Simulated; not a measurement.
## PtS₂: a failed or faulty run and its cure

System: PtS₂ (slab, 6 atoms in the cell).
Method of the first run: DFT, PBE, dispersion d3bj, plane waves, PAW, PAW set soft_1.

The structure derives from an entry of the Crystallography Open Database. Text and figures count atoms from 1; the logs count them from 0 in places.

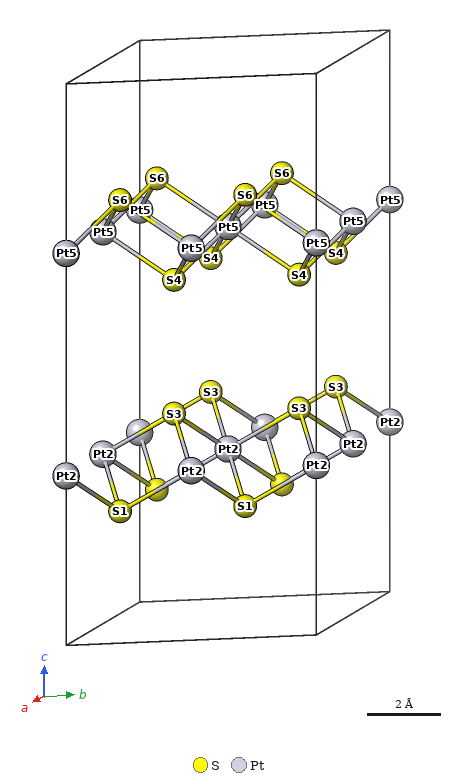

Figure 1. The structure (ball-and-stick view of the 2 × 2 repeat of the cell, with the vacuum cut short, seen slightly off an axis; atoms are numbered from 1 in the order of the input). An atom can appear more than once, as a periodic image.

Input, the first run:
```yaml
crystal:
  lattice:
    - [3.5415278079, 0.0, 0.0]
    - [-1.7707639039, 3.0670530498, 0.0]
    - [0.0, 0.0, 22.4670615492]
  atoms:
    - { symbol: S, position: [0.6666666667, 0.3333333333, 0.2002932155] }
    - { symbol: Pt, position: [0.0, 0.0, 0.2555637004] }
    - { symbol: S, position: [0.3333333333, 0.6666666667, 0.3108341854] }
    - { symbol: S, position: [0.3333333333, 0.6666666667, 0.4773001022] }
    - { symbol: Pt, position: [1.0, 1.0, 0.5325705872] }
    - { symbol: S, position: [0.6666666667, 0.3333333333, 0.5878410722] }
basis:
  ecutwfc: 420
kpoints:
  mp_grid: { grid: [9, 9, 1] }
hamiltonian:
  xc: pbe
  pseudopotentials: { kind: paw, paw: { folder: soft_1 } }
  dispersion: d3bj
scf:
  occupations: { method: gaussian, width: 0.05 }
  max_iter: 100
output:
  forces: true
  eigenvalues: true
efield:
  axis: 3
  dipole_correction: true
  ramp_width: 0.04
accuracy: [1, 2]
```

Launched with:
```bash
dft run input.yaml --threads 1 --pin off --max-ram 3072MiB --backend cpu --events-out ev --progress --plain --runs-dir out
```

Hardware: 1 thread of Arm Neoverse V2, 24 GiB of memory available, shared host.

Output (the first run):
```
Error: YAML parse error: error: line 31 column 11: expected string scalar
  --> <input>:31:11
   |
29 |   dipole_correction: true
30 |   ramp_width: 0.04
31 | accuracy: [1, 2]
   |           ^ expected string scalar
```

What should be changed in this input?

Answer. The input was spoiled on purpose: a value of the wrong type (`accuracy`). The program refused the input: “YAML parse error: error: line 31 column 11: expected string scalar --> <input>:31:11 | 29 | dipole_correction: true 30 | ramp_width: 0.04 31 | accuracy: [1, 2] | ^ expected string scalar”

A run of the same system that converges differs from this input as follows (lines with − go, lines with + come):
```diff
-  max_iter: 100
-accuracy: [1, 2]
```

Output, shortened to warnings, some set-up lines, iterations and results (the second run):
```
Basis set: ecut = 420 eV, 4713 PW (Γ), exchange–correlation on 48×48×320 points (8 copies of the dense FFT grid, shifted against one another)
Symmetry: 6 space group operations
k-points: 12 of 81 (time reversal used)
Initial density: superposition of atomic densities (neutral atoms: chi_scale 0, normalization atom)
[...]
SCF iter   1: F=—  HF=-28664.373938 eV  |F-HF|=—  |Δ(HF+E_count)|=         —  Δρ=6.93e-2  dr2=1.44e1  ethr=3.10e-3  p=0.000 e·Å  D=2.08e-6 V/Å  ΔV_dip=-0.00 eV  …
SCF iter   2: F=—  HF=-28662.155051 eV  |F-HF|=—  |Δ(HF+E_count)|=    2.22e0  Δρ=2.71e-2  dr2=2.48e0  ethr=3.10e-3  p=-0.000 e·Å  D=-1.46e-5 V/Å  ΔV_dip=0.00 eV  …
SCF iter   3: F=—  HF=-28661.714412 eV  |F-HF|=—  |Δ(HF+E_count)|=   4.41e-1  Δρ=1.30e-2  dr2=1.56e-1  ethr=3.10e-3  p=-0.000 e·Å  D=-8.97e-5 V/Å  ΔV_dip=0.00 eV  …
SCF iter   4: F=—  HF=-28661.703515 eV  |F-HF|=—  |Δ(HF+E_count)|=   1.09e-2  Δρ=1.16e-3  dr2=5.42e-3  ethr=2.61e-4  p=0.000 e·Å  D=2.32e-4 V/Å  ΔV_dip=-0.01 eV  …
SCF iter   5: F=—  HF=-28661.704020 eV  |F-HF|=—  |Δ(HF+E_count)|=   5.05e-4  Δρ=4.87e-4  dr2=2.37e-3  ethr=9.04e-6  p=-0.001 e·Å  D=-4.31e-4 V/Å  ΔV_dip=0.01 eV  …
SCF iter   6: F=—  HF=-28661.704254 eV  |F-HF|=—  |Δ(HF+E_count)|=   2.34e-4  Δρ=3.74e-4  dr2=2.02e-3  ethr=3.95e-6  p=0.001 e·Å  D=4.31e-4 V/Å  ΔV_dip=-0.01 eV  …
SCF iter   7: F=—  HF=-28661.704187 eV  |F-HF|=—  |Δ(HF+E_count)|=   6.70e-5  Δρ=1.62e-4  dr2=3.61e-4  ethr=3.36e-6  p=0.000 e·Å  D=1.40e-4 V/Å  ΔV_dip=-0.00 eV  …
SCF iter   8: F=—  HF=-28661.704186 eV  |F-HF|=—  |Δ(HF+E_count)|=   6.86e-7  Δρ=3.77e-5  dr2=9.38e-6  ethr=6.01e-7  p=0.000 e·Å  D=6.31e-5 V/Å  ΔV_dip=-0.00 eV  …
SCF iter   9: F=—  HF=-28661.704210 eV  |F-HF|=—  |Δ(HF+E_count)|=   2.37e-5  Δρ=1.65e-5  dr2=2.66e-6  ethr=1.56e-8  p=-0.000 e·Å  D=-7.62e-5 V/Å  ΔV_dip=0.00 eV  …
SCF iter  10: F=—  HF=-28661.704210 eV  |F-HF|=—  |Δ(HF+E_count)|=   1.98e-7  Δρ=5.39e-6  dr2=1.84e-7  ethr=4.43e-9  p=0.000 e·Å  D=2.17e-6 V/Å  ΔV_dip=-0.00 eV  …
SCF iter  11: F=-28661.704210 eV  HF=-28661.704210 eV  |F-HF|=6.40e-10  |Δ(HF+E_count)|=   3.28e-8  Δρ=1.95e-6  dr2=1.55e-8  ethr=1.67e-10  p=0.000 e·Å  D=2.20e-6 V/Å  …
SCF 1 converged in 11 iterations: F = -28661.704210 eV  dr2 = 1.55e-8
SCF converged after 11 iterations
Free energy (F): -28661.704210 eV
Harris-Foulkes:  -28661.704210 eV  (|F-HF|=6.40e-10)
Internal energy: -28661.704210 eV  (E = F + TS)
E sigma→0 (E₀):  -28661.704210 eV
Fermi energy:    2.004035 eV
Dipole field:    D = -0.000019 V/Å  (p = -0.000026 e·Å, saw-weighted, corrected)
Work function:   Φ+ = 5.3956 eV   Φ− = 5.3951 eV
Levels:          The Fermi level and band energies are counted from a zero that moves with the ramp; work functions are not
--- Per-component energies (eV) ---
  E_band       = -1171.772909
  E_kinetic    = 1610.918615
  E_local      = -35664.095637  (includes V_loc(G=0)·N_el)
  E_nonlocal   = 543.671493
  E_hartree    = 16941.014610
  E_xc         = -818.696411
  E_vxc        = -871.495263  (∫ρ·V_xc dr)
  E_paw        = -21400.780603  (= ΣΔE_a)
  E_vpaw       = -672.792413  (= ΣTr[D̂ρ^β])
  E_aug_tail   = 0.002232  (compensation charges beyond the density's cutoff)
  E_efield     = 0.000000  (sawtooth field / dipole correction)
  E_vefield    = 0.000000  (∫n·V_field dr)
  E_ewald      = 10128.106709
  E_disp       = -1.845217  (pairwise vdW)
  E_smearing   = -0.000000  (= −TS)
  E_closure    = 0.000000  (closes the sum)
  Σ components = -28661.704210   (vs F -28661.704210, Δ=0.00e0)
--- Forces (eV/Å), atoms counted from 1 ---
  atom   1  S      0.00000000     0.00000000     0.00219484
  atom   2  Pt    -0.00000000    -0.00000000     0.03827341
  atom   3  S     -0.00000000    -0.00000000     0.01461017
  atom   4  S     -0.00000000     0.00000000    -0.01459883
  atom   5  Pt    -0.00000000    -0.00000000    -0.03830295
  atom   6  S      0.00000000     0.00000000    -0.00220667
  max |Σ_I F_I| component: 3.00e-5 eV/Å
```

The two runs side by side:

```tsv
quantity	the first run	the second run
outcome	refused	converged
free energy per atom (eV)	–	−4776.9507
gap on the mesh (eV)	–	1.51
work function (eV)	–	5.40
largest force (eV/Å)	–	0.038
SCF iterations	–	11
irreducible k-points	–	12
plane waves at Γ	–	4713
```

Notes on the second run: Spin–orbit coupling is left out, which matters for Pt.
